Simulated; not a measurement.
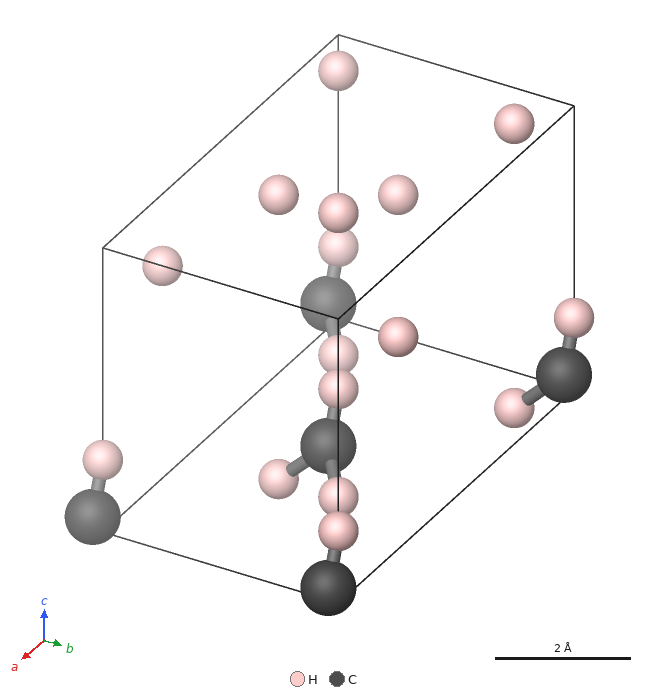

Ball-and-stick drawing of the structure, looking along [111]. Thin lines show the conventional unit cell, with boundary atoms drawn in all their periodic places.

Size of the cell: a = 4.958 Å, b = 7.011 Å, c = 4.294 Å, α = 90.00°, β = 125.26°, γ = 90.00°.

Question: Which compound is drawn?

Answer: H$_{4}$C. The cell holds 8 H, 2 C, counting shared atoms by their share.

Question: State the lattice type.

Answer: Base-centred monoclinic.

The structure was taken from a structure listed in the Materials Project. The cell was then strained or its atoms displaced on purpose. It was run through an electronic-structure code as a DFT input.

At this level of theory the cell isn't at rest (compressed, at 5 GPa and force components up to 11.8 eV/Å), so its distances can differ from those at equilibrium, the more so the softer the solid.

Run time: the LDA single point behind this (5 atoms in its input) took 1.7 s (wall time) on one thread (processor not recorded). Command: `dft run input.yaml --threads 1 --pin off --max-ram 1228MiB --backend cpu --events-out ev --progress --plain --runs-dir out`. The program was a development build.
